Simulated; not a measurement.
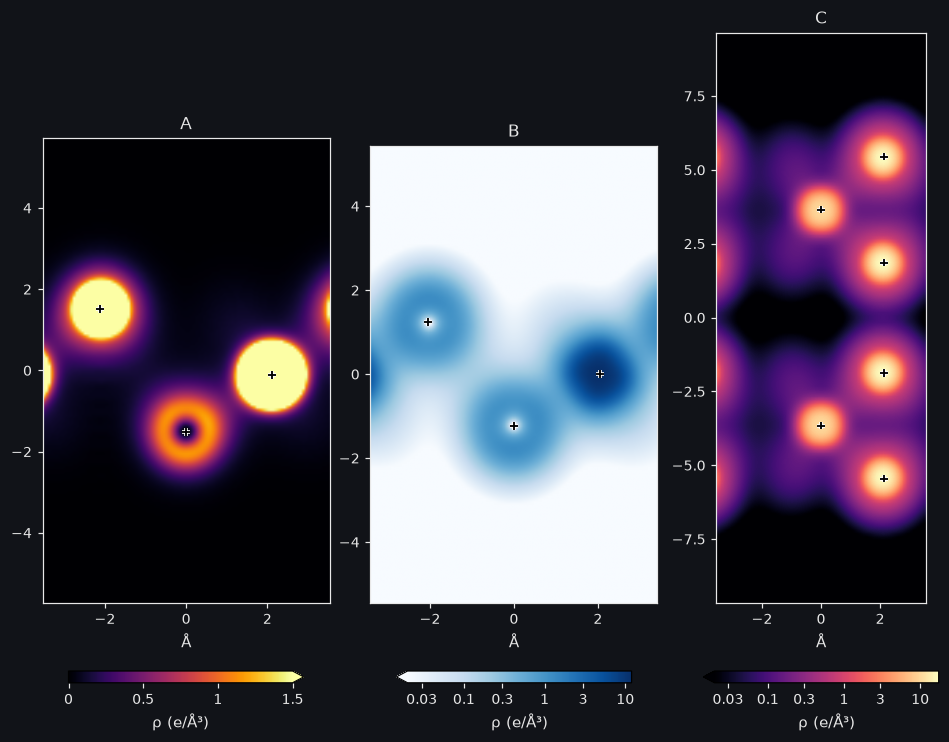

The valence pseudo-density of 3 systems, each on a plane through atoms (crosses mark nuclei in the plane).

The calculation used DFT PBE+D3(BJ), scalar-relativistic, plane waves, PAW.

System 1: HfSeS (slab), the (110) plane of the calculation cell, a cut from vacuum to vacuum. 

```
CELL_PARAMETERS angstrom
3.67538 0.00000 0.00000
-1.83769 3.18297 0.00000
0.00000 0.00000 23.57172
ATOMIC_POSITIONS crystal
S 0.33333 0.66667 0.19091
Hf 0.66667 0.33333 0.25034
Se 0.00000 0.00000 0.31970
```

System 2: TiTe₂ (slab), the (110) plane of the calculation cell, a cut from vacuum to vacuum. Computed without spin polarisation.

System 3: PtS₂ (slab), the (110) plane of the calculation cell, a cut from vacuum to vacuum. 

```
CELL_PARAMETERS angstrom
3.54144 0.00000 0.00000
-1.77072 3.06698 0.00000
0.00000 0.00000 22.46715
ATOMIC_POSITIONS crystal
S 0.66667 0.33333 0.20029
Pt 0.00000 0.00000 0.25556
S 0.33333 0.66667 0.31083
```

### Match each panel to its system.

Panel A is system 1, HfSeS: the plane holds S, Hf and Se. Hf–S (2.54 Å): the density is about 0.46 e/Å³ at the midpoint. Panel B is system 3, PtS₂: the plane holds S and Pt. Pt–S (2.39 Å): the density is about 0.67 e/Å³ at the midpoint. Panel C is system 2, TiTe₂: the plane holds Ti and Te. Ti–Te (2.78 Å): ρ is about 0.36 e/Å³ halfway.

Time and hardware: 3 timed runs behind this (PBE+D3(BJ) single point; inputs of 3 to 6 atoms) took 4.9 to 20 s of wall time each, on one thread of various Arm Neoverse and Intel Xeon processors. Launch command: `dft run input.yaml --threads 1 --pin off --max-ram 3072MiB --backend cpu --events-out ev --progress --plain --runs-dir out`. The hosts were shared, so the times are rough. The program was a development build.
